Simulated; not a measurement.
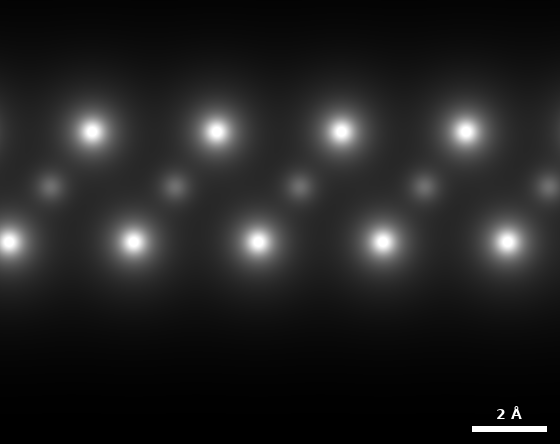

Cross-section of a slab of composition Ba2N, seen along a direction in its plane, the normal pointing up. Computed as the sum of neutral-atom potentials (tabulated electron scattering factors, B = 0.8 Å²) projected along the beam and smoothed by 0.25 Å; brighter is more positive. The display is stretched by a gamma of 0.6; percentages refer to the linear signal. Model: coordinates from a relaxation with the program, DFT PBE+D3(BJ), scalar-relativistic, plane waves, PAW.

> How many atomic planes does the slab have, and what do they hold from top to bottom?

3 planes (atoms within 0.35 Å in height count as one plane):

| plane | content | depth below the top plane (Å) |
| --- | --- | --- |
| 1 | Ba | 0.0 |
| 2 | N | 1.5 |
| 3 | Ba | 3.0 |

> How thick is it, and how does it end on either side?

The outermost planes are 3.0 Å apart. The upper face ends in Ba and the lower in Ba, so the sequence of planes is the same from both sides.

Run time: a run of the PBE+D3(BJ) cell relaxation behind this (3 atoms in its input) took 52 s of wall time on one thread (processor not recorded). The program was a development build.
